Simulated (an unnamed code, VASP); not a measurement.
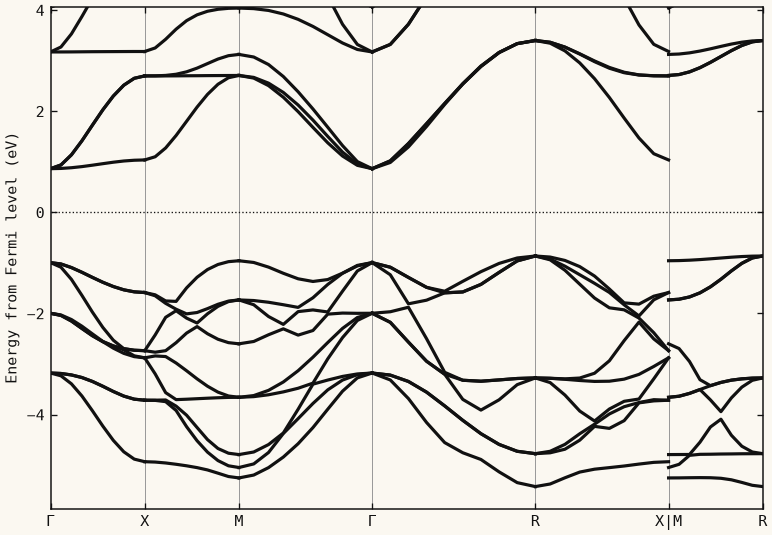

Band structure. Energies are counted from the Fermi level, put mid-gap where there is a gap.

**Which system does the plot belong to?**
A. MoSi₂, space group I4/mmm, 3 atoms in the primitive cell (a = 3.200 Å, c = 7.861 Å (tetragonal axes)); PBEsol
B. cubic perovskite-type BaTiO₃, space group Pm-3m (No. 221), 5 atoms in the cell (cubic a = 3.983 Å); PBEsol
C. cubic perovskite-type KMgF₃, space group Pm-3m (No. 221), 5 atoms in the cell (cubic a = 3.986 Å); LDA

B. The material is gapped. The gap along this path is 1.73 eV and indirect, from the valence-band top at R to the conduction-band bottom at Γ; the smallest direct gap is 1.86 eV, at Γ. At M the top valence band lies only 0.09 eV lower. Three bands meet at the valence-band top at R: it is triply degenerate (spin aside). The top valence band spans 1.0 eV and the lowest conduction band 2.5 eV. A simple cubic lattice: the path Γ–X–M–Γ–R–X|M–R runs through the special points of its Brillouin zone.

Level of theory: PBEsol, VASP PAW PBE potentials, release 64 (Ba_sv, Ti_sv, O), no spin polarisation, no spin-orbit coupling, 8×8×8 k mesh, 520 eV cutoff, Gaussian smearing of 0.02 eV; code VASP.

The PAW data sets were made with another functional. LDA, GGA and most meta-GGA functionals understate gaps. BaTiO3 is cubic only at high temperature; at room temperature it is distorted. The cell was derived from a database entry in an earlier step, so it needn't be the measured one.

Wall times: LDA band structure in the unnamed code (5 atoms), 8.1 s on 4 threads of Intel Xeon Platinum 8259CL (Skylake/Cascade Lake); PBEsol band structure in the unnamed code (3 atoms), 32 s on 2 threads of Intel Xeon at 2.5 GHz (Skylake/Cascade Lake). The times give a sense of scale, and aren't a controlled comparison. The hosts were shared, and one program was a development build of the unnamed code.
